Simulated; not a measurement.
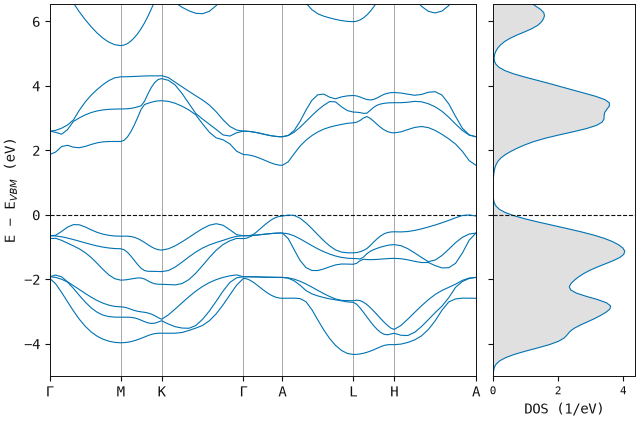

Band structure and density of states. Energies are counted from the top of the valence band. The path runs straight from each named point to the next. The DOS curve is built from the levels of the k mesh with Gaussians 0.55 eV wide, which also blur the band edges; ripples of that width can come from the mesh.

Calculation on BiTeBr, space group P3m1, 3 atoms in the cell; a = 4.310 Å, c = 6.808 Å (hexagonal axes).

Method: r2SCAN, all-electron LAPW, no spin polarisation, no spin-orbit coupling, 7×7×4 k mesh.

Is there a gap? Give its size, its kind and where the band edges lie.

Answer. The material is gapped. The gap along this path is 1.54 eV, from the valence-band top between H and A to the conduction-band bottom at A; the smallest direct gap, at A, is only slightly larger at 1.57 eV. At A the top valence band lies only 0.04 eV lower.

How much do the top valence band and the lowest conduction band disperse along the path?

Answer. The top valence band spans 1.2 eV and the lowest conduction band 2.0 eV.

Spin-orbit coupling is left out, which matters for Bi, Te and Br. The cell is a database's computed one.

The r2SCAN band structure behind this (3 atoms in its input) needed 28 s of wall time on 2 threads of Intel Xeon Platinum 8375C (Ice Lake), with a peak memory of 0.55 GiB. The command was `dft run input.yaml --threads 2 --pin off --max-ram 6144MiB --backend cpu --events-out ev --progress --plain --runs-dir out`. The host was shared, so the time is rough. The program was a development build.
